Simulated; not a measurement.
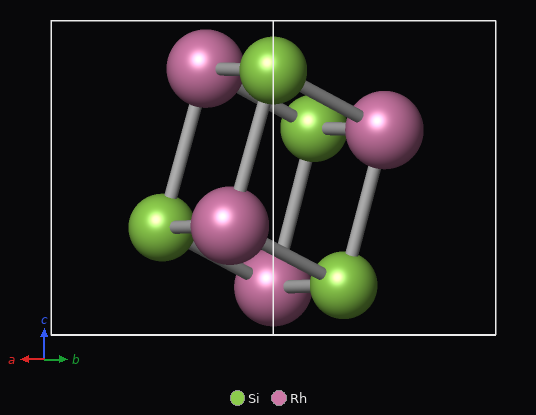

Drawn in the ball-and-stick manner and seen along [110]. The wireframe shows the conventional unit cell.

The lattice constants are a = 4.718 Å, b = 4.718 Å, c = 4.718 Å, α = 90.00°, β = 90.00°, γ = 90.00°.

### Work out the formula from the picture.

SiRh. The cell holds 4 Si, 4 Rh, counting shared atoms by their share.

### How far does the bonding extend?

The bonds build a three-dimensional framework.

Starting structure: a structure listed in the Materials Project. The geometry was optimised with DFT PBE, scalar-relativistic, plane waves, PAW.

Run time: the PBE cell relaxation behind this (8 atoms in its input) needed 1.7 min of wall time on one thread of Arm Neoverse V2, with a peak memory of 0.44 GiB. The host was shared, and the program was a development build.
